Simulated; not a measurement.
# Calculations on Ta

**1. Relaxation**

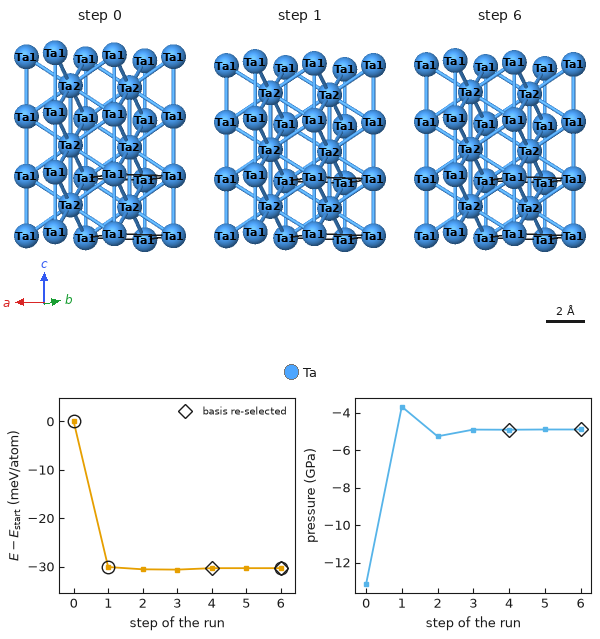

Frames of a relaxation of crystalline Ta (set up in I4/mmm), marked on the history of the run. The picture is a ball-and-stick view of the cell of the calculation, repeated 2 × 1 × 3 with one cell outlined, seen from a free direction.

Case: biaxial strain in the a-b plane of +6.0 %; c and atoms relaxed.

The calculation used an electronic-structure code, DFT r2SCAN, scalar-relativistic, plane waves, PAW. (plane-wave cutoff 500 eV; k-point mesh 16 × 16 × 16; occupations gaussian; smearing width 0.1 eV; no spin polarisation; cell relaxed at fixed a, b, gamma; force threshold 0.008 eV/Å; at most 40 steps)

### Describe the path.

Over 4 accepted moves (6 points after the start) the energy falls by 30.3 meV per atom. All forces vanish by symmetry, so only the cell relaxes. Pressure: −13.17 GPa at the start and −4.90 GPa at the end. The SCF was repeated twice at an unchanged geometry on a basis and grid sized afresh for the cell, which shifted the energy by 0.3 meV per atom at most. The atoms keep their places relative to the cell (all moves are under 0.005 Å). The volume changes by −4.3 %, with a = b unchanged at 3.503 Å, c 3.186 → 3.048 Å (−4.3 %). Some distances before and after: Ta1–Ta1 3.186 → 3.048 Å, Ta1–Ta2 2.945 → 2.908 Å. The space group stays I4/mmm (No. 139). The run took 6 min on 1 thread of Intel(R) Xeon(R) Processor @ 2.50GHz (Skylake/Cascade Lake), on a shared host, peak memory 0.72 GiB. Energy changes below include the shifts from bases selected anew. From step 0 to 1: volume −4.9 %, energy −30.1 meV per atom. From step 1 to 6: volume +0.6 %, energy −0.2 meV per atom.

```tsv
step	E − E(0), meV/atom	pressure, GPa	volume, Å³/atom	note
0	0.00	-13.17	19.545	
1	-30.09	-3.68	18.592	
2	-30.56	-5.26	18.733	
3	-30.62	-4.91	18.701	
4	-30.32	-4.91	18.701	same geometry, new basis
5	-30.32	-4.90	18.700	
6	-30.32	-4.90	18.700	same geometry, new basis
```

**2. Relaxation**

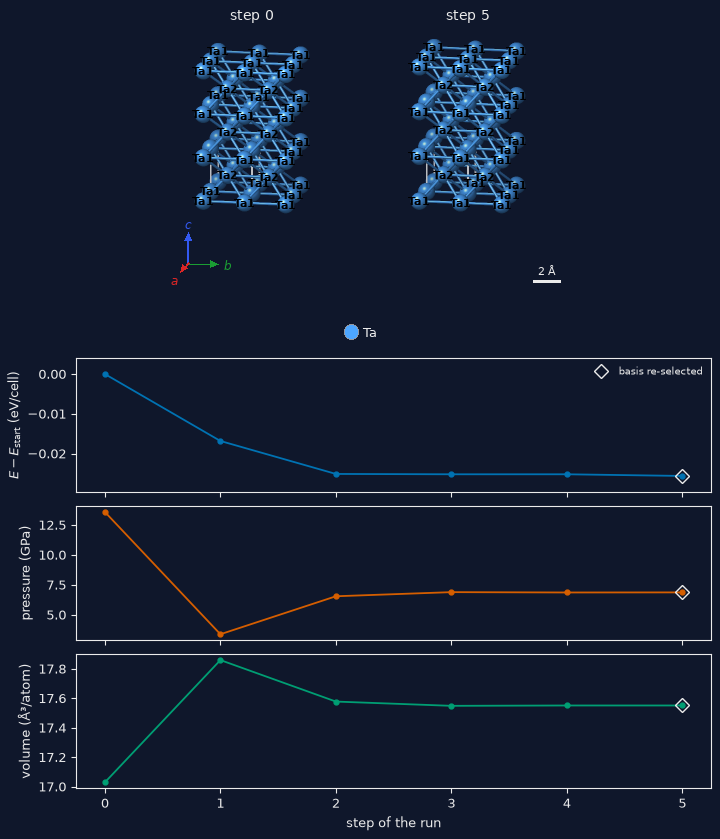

First and last geometry of a relaxation of crystalline Ta (set up in I4/mmm), with the history of the run. A ball-and-stick model of the cell of the calculation, repeated 2 × 2 × 3 with one cell outlined, seen slightly off an axis.

Case: biaxial strain in the a-b plane of -4.0 %; c and atoms relaxed.

Method: DFT r2SCAN, scalar-relativistic, plane waves, PAW.

The input:
```yaml
crystal:
  lattice:
    - [3.1724781373, 0.0, 0.0]
    - [0.0, 3.1724781373, 0.0]
    - [0.0, 0.0, 3.3839766798]
  atoms:
    - { symbol: Ta, position: [0.0, 0.0, 0.0] }
    - { symbol: Ta, position: [0.5, 0.5, 0.5] }
basis:
  ecutwfc: 500
kpoints:
  mp_grid: { grid: [16, 16, 16] }
hamiltonian:
  xc: r2scan
scf:
  occupations: { method: gaussian, width: 0.1 }
output:
  forces: true
  stress: true
  eigenvalues: true
relax:
  adjacent_minimum: "off"
  f_tol: 0.008
  max_steps: 40
  cell: { stress_tol: 0.015, fix: [a, b, gamma] }
```

Run as
```bash
dft run input.yaml --threads 1 --pin off --max-ram 2560MiB --backend cpu --events-out ev --progress --plain --runs-dir out
```

Read the history and describe the run.

Answer. It converged. Over 4 accepted moves (5 points after the start) the energy falls by 25.6 meV per cell of the calculation. All forces vanish by symmetry, so only the cell relaxes. The pressure goes from 13.58 to 6.87 GPa. The SCF was repeated once at an unchanged geometry on a basis and grid sized afresh for the cell, which shifted the energy by 0.4 meV per cell of the calculation at most. The atoms keep their places relative to the cell (all moves are under 0.005 Å). The drawn cell changes as follows: a = b unchanged at 3.172 Å, c 3.384 → 3.488 Å (+3.1 %); the volume changes by +3.1 %. Among the contacts that change: Ta1–Ta1 3.384 → 3.488 Å, Ta1–Ta2 2.810 → 2.841 Å. The space group stays I4/mmm (No. 139).

| step | E − E(0), meV/atom | pressure, GPa | volume, Å³/atom | note |
| --- | --- | --- | --- | --- |
| 0 | 0.00 | 13.58 | 17.029 |  |
| 1 | -8.41 | 3.38 | 17.859 |  |
| 2 | -12.56 | 6.55 | 17.578 |  |
| 3 | -12.60 | 6.89 | 17.549 |  |
| 4 | -12.60 | 6.86 | 17.551 |  |
| 5 | -12.81 | 6.87 | 17.551 | same geometry, new basis |

**3. Series**

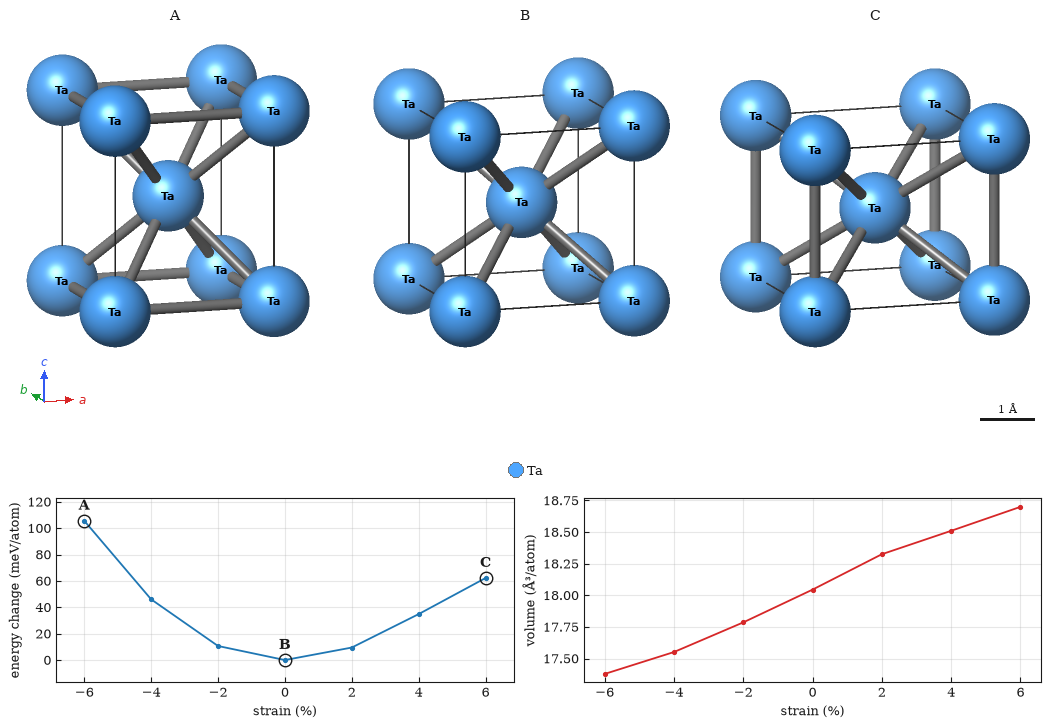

Members of a series of calculations on solid Ta (set up in Im-3m), marked on the first curve. The picture is a ball-and-stick view of the cell of the calculation, seen slightly off an axis.

Theory: DFT r2SCAN, scalar-relativistic, plane waves, PAW. (plane-wave cutoff 500 eV; k-point mesh 16 × 16 × 16; occupations gaussian; smearing width 0.1 eV; no spin polarisation)

Question: Which kind of strain is it, and how does the structure respond?

Answer: Biaxial strain in the a–b plane, c and atoms relaxed. A (strain −6.0 %): energy change 106 meV/atom, volume 17.38 Å³ per atom. B (strain 0.0 %): energy change 0.0 meV/atom, volume 18.04 Å³ per atom. C (strain 6.0 %): energy change 62.2 meV/atom, volume 18.70 Å³ per atom. The rest compares A with C. The volume changes by +7.6 %, with a = b 3.106 → 3.503 Å (+12.8 %), c 3.602 → 3.048 Å (−15.4 %). Some distances before and after: Ta–Ta 3.602 → 3.048 Å, Ta–Ta 3.106 → 3.503 Å, Ta–Ta 2.840 → 2.908 Å.
